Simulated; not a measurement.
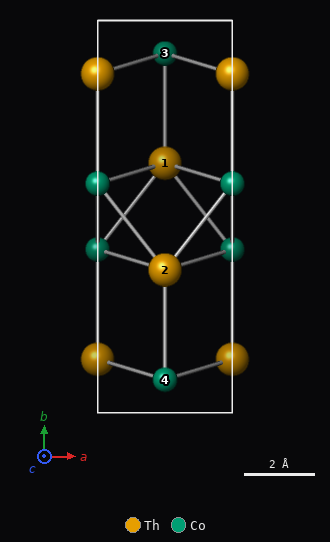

**Figure 1.** The structure as given in the input (ball-and-stick view of the cell 2 times as large as that of the calculation, set on its symmetry axes, along the c axis; atoms are numbered from 1 in the order of the input). Near neighbours in the crystal (not all of them lie inside the picture): Th has 7 Co at 2.95 to 3.14 Å; Co has 2 Co at 2.86 Å and 7 Th at 2.95 to 3.14 Å.

Single-point calculation, with input and output: ThCo

- system: ThCo (Cmcm, 4 atoms in the cell)
- method: DFT, PBE, PAW with the program's default frozen-core files, scalar-relativistic, no spin polarisation

The structure derives from an entry of the Crystallography Open Database. Its volume is 1.10 times that of the source entry. It belongs to a series of runs on one base structure; here: volume scaled by 1.1, no spin polarisation, PAW files. Figures and captions count atoms from 1; the log counts them from 0 in places.

### Log
```
Engine: dft, aarch64-unknown-linux-gnu
Pseudopotentials: kind: paw
Pseudopotential: Th, paw, valence charge 12, recommended cutoff 420 eV (normal), Th.paw
Pseudopotential: Co, paw, valence charge 17, recommended cutoff 420 eV (normal), Co.paw
Functional definition: PBE
  parameter kappa = 0.804
  parameter beta = 0.06672455060314922
  exchange = pbe_x(kappa = kappa, mu = beta*pi^2/3)
  correlation = pbe_c(beta = beta)
Crystal: 4 atoms, lattice volume = 93.101 Å³
Basis set: ecut = 420 eV, 1839 PW (Γ), exchange–correlation on 80×80×60 points (8 copies of the dense FFT grid, shifted against one another)
Bands: 35, of which v1, the nominal top of the filled ones, is band 29 counted from 1 (28 counted from 0)
Symmetry: 8 space group operations
Space group: Cmcm (ITA 63), of the structure as read, at distance tolerance 4.5e-5 Å
k-points: 84 of 448
Non-local potential: Th, projectors of the file, l = 0: 3, l = 1: 2, l = 2: 2, l = 3: 3
Non-local potential: Co, projectors of the file, l = 0: 3, l = 1: 2, l = 2: 3, l = 3: 1
PAW form: soft (Blöchl's): semilocal exchange-correlation on the pseudo side does not see the compensation charge
PAW one-centre angular grid: Th, 590 points (default); XC on 64 Gauss nodes
PAW one-centre angular grid: Co, 590 points (default); XC on 64 Gauss nodes
Initial density: superposition of atomic densities (neutral atoms: chi_scale 0, normalization atom), corrected by the library's trained network
Initial wavefunctions: pseudopotential atomic-orbital guess
Functional: x = pbe(κ = 0.804, μ = 0.2195149727645171), c = pbe(β = 0.06672455060314922)
SCF iter   1: F=—  HF=-36720.603854 eV  |F-HF|=—  |Δ(HF+E_count)|=         —  Δρ=1.10e-2  dr2=1.15e-1  ethr=1.77e-3  ⟨swp⟩=6.8  Hψ=12311  notcnv=0
preconditioner: auto → Kerker (q_TF=auto, 2.521 Å⁻¹)  [metal: Δε(μ)=0.001 eV  Ē_g=7.705 eV  σ=0.050 eV  W_gap=0.01  n_scr=26 (ndim 8)  ℏωp=23.7 eV  f_vac=0.000  D(μ)=4.06/eV (n_scr^D=38)]
SCF iter   2: F=—  HF=-36720.602390 eV  |F-HF|=—  |Δ(HF+E_count)|=   1.46e-3  Δρ=2.13e-3  dr2=4.91e-3  ethr=1.98e-4  ⟨swp⟩=2.3  Hψ=3988  notcnv=0
SCF iter   3: F=—  HF=-36720.602415 eV  |F-HF|=—  |Δ(HF+E_count)|=   2.54e-5  Δρ=9.46e-4  dr2=1.02e-3  ethr=8.47e-6  ⟨swp⟩=2.3  Hψ=3797  notcnv=0
SCF iter   4: F=—  HF=-36720.602434 eV  |F-HF|=—  |Δ(HF+E_count)|=   1.93e-5  Δρ=2.37e-4  dr2=6.42e-5  ethr=1.76e-6  ⟨swp⟩=2.3  Hψ=4616  notcnv=0
SCF iter   5: F=—  HF=-36720.602453 eV  |F-HF|=—  |Δ(HF+E_count)|=   1.83e-5  Δρ=1.03e-4  dr2=8.96e-6  ethr=1.11e-7  ⟨swp⟩=2.4  Hψ=4304  notcnv=0
SCF iter   6: F=—  HF=-36720.602453 eV  |F-HF|=—  |Δ(HF+E_count)|=   2.94e-7  Δρ=7.25e-5  dr2=4.25e-6  ethr=1.54e-8  ⟨swp⟩=2.5  Hψ=4867  notcnv=0
SCF iter   7: F=-36720.602453 eV  HF=-36720.602453 eV  |F-HF|=4.73e-8  |Δ(HF+E_count)|=   2.31e-7  Δρ=9.18e-6  dr2=4.62e-8  ethr=1.72e-10  ⟨swp⟩=11.4  Hψ=23466  notcnv=0
SCF 1 converged in 7 iterations: F = -36720.602453 eV  dr2 = 4.62e-8
  greatest PAW one-centre occupation: 1.000 electrons in one spin orbital (limit 2), on the Co atom at site 3 (counted from 0), in its partial waves of l = 1
SCF converged after 7 iterations
Free energy (F): -36720.602453 eV
Harris-Foulkes:  -36720.602453 eV  (|F-HF|=4.73e-8)
Internal energy: -36720.569123 eV  (E = F + TS)
E sigma→0 (E₀):  -36720.585788 eV
Entropy (-TS):   -0.033330 eV (-8.332 meV/atom)
Fermi energy:    14.844010 eV
--- Per-component energies (eV) ---
  E_band       = -610.307939
  E_kinetic    = 1360.018564
  E_local      = -8725.872268  (includes V_loc(G=0)·N_el)
  E_nonlocal   = 1230.663294
  E_hartree    = 3685.026670
  E_xc         = -1092.175864
  E_vxc        = -760.775235  (∫ρ·V_xc dr)
  E_paw        = -27134.720854  (= ΣΔE_a)
  E_vpaw       = -1084.385804  (= ΣTr[D̂ρ^β])
  E_aug_tail   = 0.000148  (compensation charges beyond the density's cutoff)
  E_ewald      = -6043.508814
  E_smearing   = -0.033330  (= −TS)
  E_closure    = -0.000000  (closes the sum)
  Σ components = -36720.602453   (vs F -36720.602453, Δ=0.00e0)
--- Forces (eV/Å), atoms counted from 1 ---
  atom   1  Th     0.00000000    -0.40252678     0.00000000
  atom   2  Th     0.00000000     0.40252678     0.00000000
  atom   3  Co     0.00000000    -0.21397364     0.00000000
  atom   4  Co     0.00000000     0.21397364     0.00000000
  max |Σ_I F_I| component: 2.78e-17 eV/Å
--- Stress (GPa, compression-positive) ---
       -9.869382       0.000000       0.000000
        0.000000      -8.739495       0.000000
        0.000000       0.000000     -10.299127
  P = ⅓ Tr σ = -9.6360 GPa (-96.360 kbar)
--- Band table (eV; the first three rows and the last of 84) ---
  k-point 0: bands = ["-79.4061", "-79.4034", "-42.7370", "-42.7216", "-42.7171", "-42.7070", "-42.6926", "-42.6892", "-24.4117", "-24.3068", "-2.9314", "-2.5072", "-2.0738", "-1.9556", "-1.9323", "-1.8368", "9.1156", "11.3498", "12.1596", "12.3799", "12.6871", "12.9819", "13.4487", "13.5935", "13.6626", "14.1215", "14.1734", "14.2067", "15.5159", "15.9927", "16.1185", "16.3901", "16.4975", "16.7394", "16.7478"]
  k-point 1: bands = ["-79.4059", "-79.4035", "-42.7367", "-42.7241", "-42.7148", "-42.7070", "-42.6924", "-42.6894", "-24.4049", "-24.3103", "-2.8782", "-2.5422", "-2.0658", "-2.0532", "-1.9383", "-1.8907", "9.4334", "11.5810", "12.1686", "12.5265", "12.8865", "13.0557", "13.4221", "13.6823", "13.7454", "13.9830", "14.1011", "14.1293", "15.3784", "16.0198", "16.0297", "16.1704", "16.4302", "16.5382", "16.6884"]
  k-point 2: bands = ["-79.4056", "-79.4038", "-42.7358", "-42.7279", "-42.7118", "-42.7073", "-42.6919", "-42.6898", "-24.3868", "-24.3213", "-2.7286", "-2.6049", "-2.2771", "-2.0440", "-2.0425", "-1.9557", "10.2703", "11.9897", "12.3340", "12.8931", "13.2723", "13.2876", "13.4614", "13.4701", "13.8739", "13.9899", "14.0096", "14.0495", "14.8655", "15.6947", "15.7444", "15.9836", "16.1730", "16.4737", "16.7668"]
  k-point 83: bands = ["-79.4050", "-79.4044", "-42.7342", "-42.7315", "-42.7094", "-42.7080", "-42.6913", "-42.6905", "-24.3522", "-24.3492", "-2.9885", "-2.9645", "-2.0341", "-1.9605", "-1.9257", "-1.9111", "11.5974", "11.8649", "12.8728", "12.9295", "13.2988", "13.3445", "13.3567", "13.4710", "13.6031", "13.8103", "13.8847", "14.1123", "14.5510", "14.7287", "16.1825", "16.2639", "16.3574", "16.3938", "16.5812"]
```

### File v_z.tsv
```
# z_ang	v_es[eV]	v_tot[eV]
# format = dft-planar-average/11
# xc	pbe
# density_cutoff_ev	1680
# datasets	Th=:simpson_from_first_knot:soft	Co=:simpson_from_first_knot:soft
# lattice	1.930363816	-5.615603828	0.000000000
# lattice	1.930363816	5.615603828	0.000000000
# lattice	0.000000000	0.000000000	4.294285280
# sites	4
# site	90	1.930363816	-4.088159587	1.073571320
# site	90	1.930363816	4.088159587	3.220713960
# site	27	1.930363816	-0.943421443	1.073571320
# site	27	1.930363816	0.943421443	3.220713960
0.000000	1.189655e1	2.112019e0
0.143143	1.140283e1	1.503191e0
0.286286	9.870224e0	-3.616414e-1
0.429429	7.484245e0	-3.279267e0
0.572571	4.775078e0	-6.661407e0
0.715714	2.308165e0	-9.834522e0
0.858857	4.846174e-1	-1.225725e1
1.002000	-4.746695e-1	-1.356178e1
1.145143	-4.746695e-1	-1.356178e1
1.288286	4.846174e-1	-1.225725e1
1.431428	2.308165e0	-9.834522e0
1.574571	4.775078e0	-6.661407e0
1.717714	7.484245e0	-3.279267e0
1.860857	9.870224e0	-3.616414e-1
2.004000	1.140283e1	1.503191e0
2.147143	1.189655e1	2.112019e0
2.290285	1.140283e1	1.503191e0
2.433428	9.870224e0	-3.616414e-1
2.576571	7.484245e0	-3.279267e0
2.719714	4.775078e0	-6.661407e0
2.862857	2.308165e0	-9.834522e0
3.006000	4.846174e-1	-1.225725e1
3.149143	-4.746695e-1	-1.356178e1
3.292285	-4.746695e-1	-1.356178e1
3.435428	4.846174e-1	-1.225725e1
3.578571	2.308165e0	-9.834522e0
3.721714	4.775078e0	-6.661407e0
3.864857	7.484245e0	-3.279267e0
4.008000	9.870224e0	-3.616414e-1
4.151142	1.140283e1	1.503191e0
```

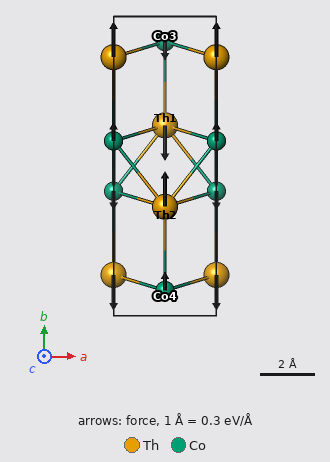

**Figure 2.** Forces on the atoms as black arrows (ball-and-stick view of the cell 2 times as large as that of the calculation, set on its symmetry axes, along the c axis; atoms are numbered from 1 in the order of the input). The largest act on Th1, Th2 (0.40 eV/Å); Co3, Co4 (0.21 eV/Å). The geometry is not a stationary point of this energy.

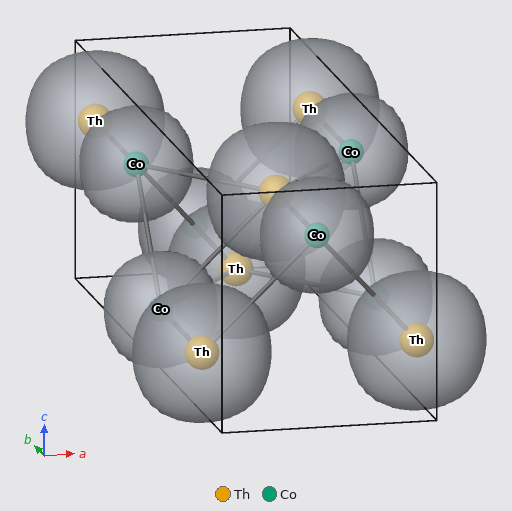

**Figure 3.** Isosurface of the valence electron density at 0.4 e/Å³ (grey), seen slightly off an axis. Sticks mark near contacts. The outline is the cell set on symmetry axes. At this value the density breaks into separate islands; it holds about 75 % of the electrons treated as valence (semicore included). It is pinched off along the Co–Co (2.86 Å), Th–Co (2.95 Å) and Th–Co (3.14 Å) contacts. On the grid the lowest density along these lines, outside the cores, is 0.22 e/Å³ (Co–Co, 2.86 Å), 0.26 e/Å³ (Th–Co, 2.95 Å) and 0.19 e/Å³ (Th–Co, 3.14 Å). In a PAW calculation such maps are meaningful between the atoms, not at the nuclei.

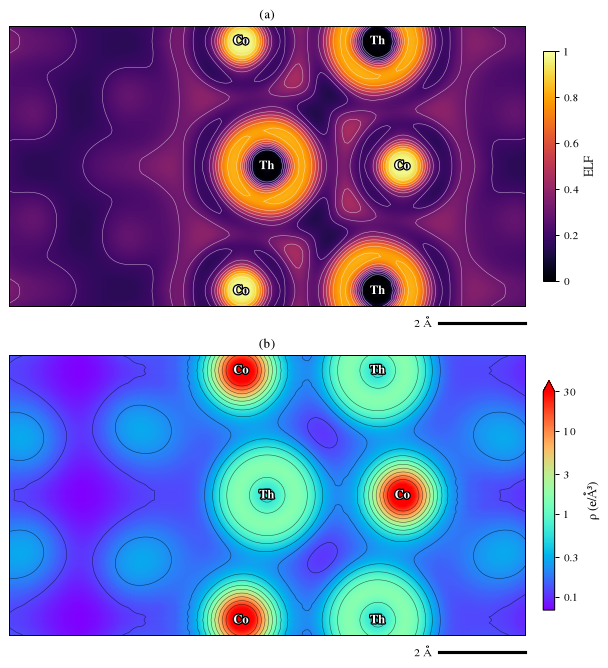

**Figure 4.** (a) ELF; (b) valence pseudo-density on the (101) plane of the conventional cell. Atoms in the plane: Th and Co. Th–Co (2.95 Å): the density is about 0.27 e/Å³ at the midpoint; the ELF is about 0.25 at the midpoint; no localised pair between them. Th–Co (3.14 Å): the density is about 0.22 e/Å³ at the midpoint; the ELF is about 0.30 at the midpoint (no shared electron pair). Away from the nuclei the density in this plane falls to 0.07 e/Å³ at its lowest. The strong features right at Th and Co lie inside the PAW spheres (semicore, d or f shells) and say nothing about bonding.

The run was set up as follows.

### Input
```yaml
crystal:
  lattice:
    - [1.9303638159, -5.6156038281, 0.0]
    - [1.9303638159, 5.6156038281, 0.0]
    - [0.0, 0.0, 4.2942852803]
  atoms:
    - { symbol: Th, position: [0.864, 0.136, 0.25] }
    - { symbol: Th, position: [0.136, 0.864, 0.75] }
    - { symbol: Co, position: [0.584, 0.416, 0.25] }
    - { symbol: Co, position: [0.416, 0.584, 0.75] }
kpoints:
  mp_grid: { grid: [8, 8, 7] }
scf:
  occupations: { method: fermi_dirac, width: 0.05 }
  lower_state_search: "off"
hamiltonian:
  xc: pbe
  pseudopotentials: { kind: paw }
output:
  forces: true
  stress: true
  eigenvalues: true
  write_density: true
  write_potential: true
  elf: true
  volumetric_format: npy
```

Run as:
```bash
dft run input.yaml --threads 2 --pin off --max-ram 6144MiB --backend cpu --events-out ev --progress --plain --runs-dir out
```

### Key numbers

- outcome: converged
- space group (tolerance 0.01 Å): Cmcm (63)
- electrons treated: 58
- free energy: −36720.6025 eV
- Fermi energy: 14.844 eV
- pressure: −9.64 GPa
- largest force (length of the vector): 0.403 eV/Å
- hardware: 2 threads of Arm Neoverse V1, 24 GiB of memory available, shared host
- wall time: 13 s (CPU time 25 s)
- peak memory: 0.52 GiB

The run has no spin polarisation, so a magnetic state may lie lower. Spin–orbit coupling is left out, which matters for Th. The cell is under a tension of 9.6 GPa at this level, so it is not at its volume of zero pressure.
